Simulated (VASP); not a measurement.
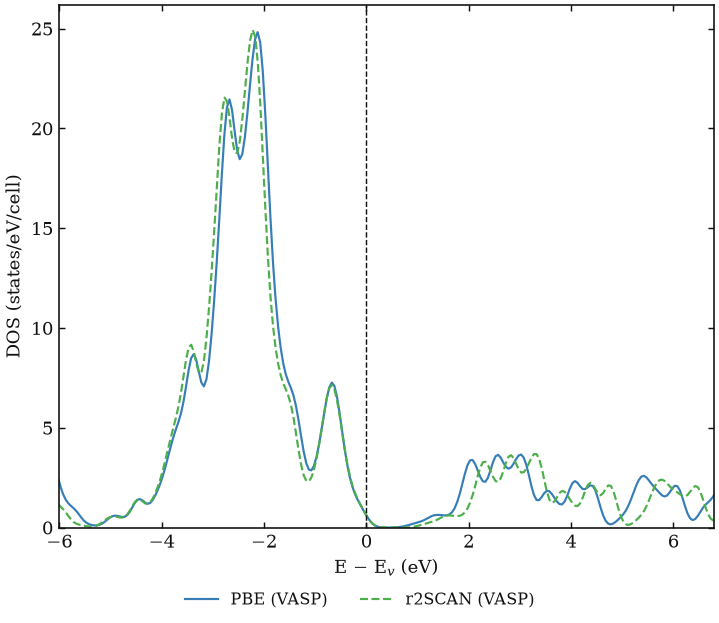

Total densities of states of Cu2O, space group Pn-3m, 6 atoms in the cell, hydrostatic strain −3.0%, by two methods on the same cell. The curves are built from the levels of the k mesh with Gaussians 0.3 eV wide, which also blur the band edges. Each is counted from its own valence-band top.

How do the methods compare?

PBE (VASP) gives a gap of 0.79 eV and r2SCAN (VASP) gives a gap of 1.02 eV.

Settings. PBE (VASP): DFT, PBE, plane waves, PAW, 6×6×6 k mesh, 520 eV cutoff, Fermi-Dirac smearing of 0.02 eV (VASP). r2SCAN (VASP): DFT, r2SCAN, plane waves, PAW, 6×6×6 k mesh, 520 eV cutoff (VASP).

Wall-clock times with 6 atoms in the input: PBE single point, 56 s; r2SCAN single point, 2.7 min. They ran on one MPI rank of Intel Xeon Platinum 8488C. Each time covers all that its run computed. The hosts were shared with other jobs.
